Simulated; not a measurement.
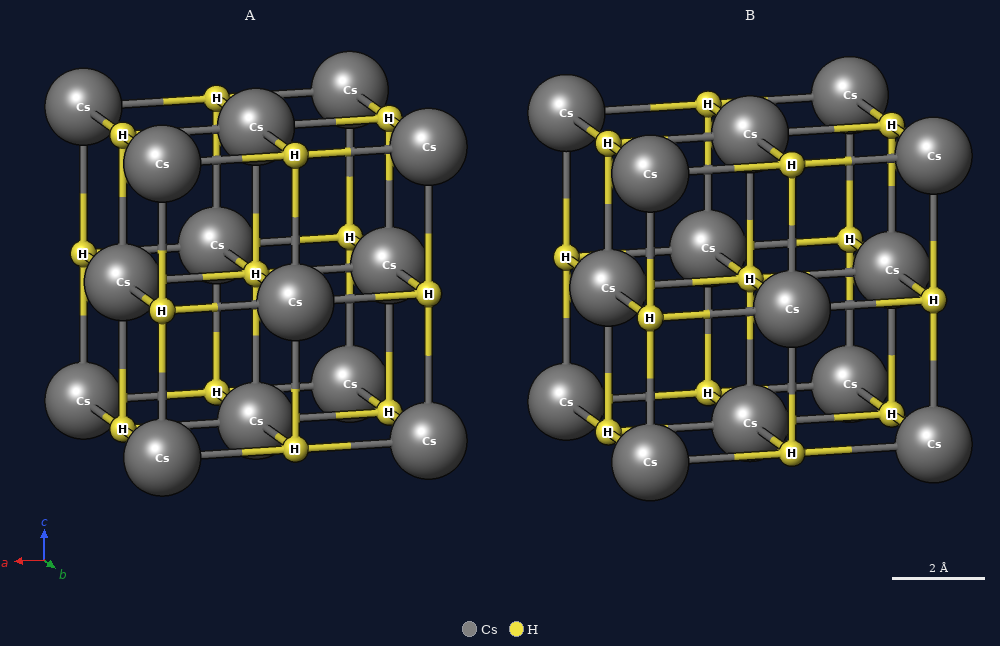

Two geometries of crystalline CsH (set up in Fm-3m): one is the relaxed structure, the other was perturbed away from it. The picture is a ball-and-stick view of the conventional cell (2 times the calculation's cell), seen from a free direction. Lengths and directions refer to the drawn axes.

Level of theory: DFT PBE, scalar-relativistic, plane waves, PAW. Set-up: plane-wave cutoff 420 eV; k-point mesh 6 × 6 × 4; occupations gaussian; smearing width 0.02 eV; no spin polarisation.

**Which one is perturbed?**

Structure A is the perturbed one. Biaxial strain in the a–b plane, −6.0 %, is applied. The c axis and the atoms are relaxed. The energy rises by 21.8 meV per atom. Pressure: 0.0 GPa before, 1.4 GPa after. The principal stresses (compression positive) are 0.0 GPa along c and 2.0 GPa across it. The gap on the k-mesh: 2.36 eV before, 2.20 eV after. The drawn cell changes as follows: a = b 6.433 → 6.047 Å (−6.0 %), c 6.433 → 6.549 Å (+1.8 %); the volume changes by −10.0 %. The atoms keep their places relative to the cell (all moves are under 0.005 Å). Among the bonded contacts that change: Cs–H 3.217 → 3.024 to 3.274 Å. The space group (tolerance 0.01 Å) goes from Fm-3m (No. 225) to I4/mmm (No. 139).

Wall times with 4 atoms in the input, where recorded: PBE single point, 3.4 s; PBE cell relaxation, 14 s. They ran on one thread (processor not recorded). Each time covers all that its run computed. The program was a development build.
